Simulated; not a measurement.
System: TaS2 (slab), 3 atoms in the cell.

```xyz
3
Lattice="3.3121 0.0000 0.0000 -1.6561 2.8684 0.0000 0.0000 0.0000 32.2662" Properties=species:S:1:pos:R:3 pbc="T T T"
S     0.0000    0.0000   14.5657
Ta    1.6561    0.9561   16.1322
S     0.0000    0.0000   17.6987
```

Method: DFT PBE+D3(BJ), scalar-relativistic, plane waves, PAW, no spin polarisation, 15×15×1 k mesh.

What does the calculation give for the electronic structure? The path is Γ–M–K–Γ.

A metal: 1 band crosses the Fermi level along this path. Bands cross the Fermi level on every line of the path. At K the nearest levels lie 1.79 eV below and 0.71 eV above the Fermi level. The density of states at the Fermi level isn't well fixed here: it changes fast, and within 0.3 eV it runs from 1.2 to 3.5 per eV and cell.

Spin-orbit coupling is left out, which matters for Ta.

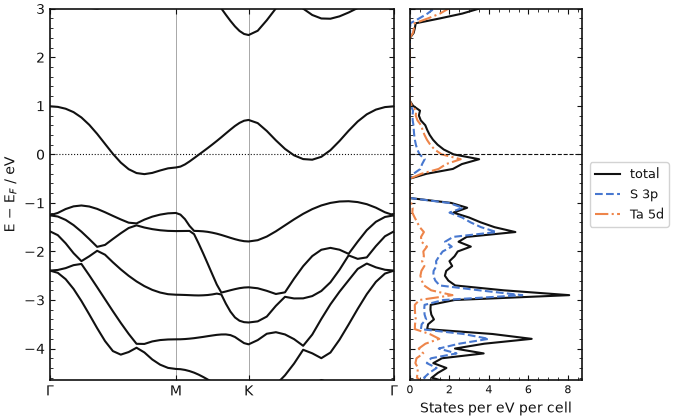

Band structure and density of states. Energies are counted from the Fermi level. The partial curves are projected on Löwdin-orthogonalised atomic shells.

Run time: the PBE+D3(BJ) single point behind this (3 atoms in its input) took 54 s of wall time on one thread (processor not recorded). Command: `dft run input.yaml --threads 1 --pin off --max-ram 3072MiB --backend cpu --events-out ev --progress --plain --runs-dir out`. The program was a development build.
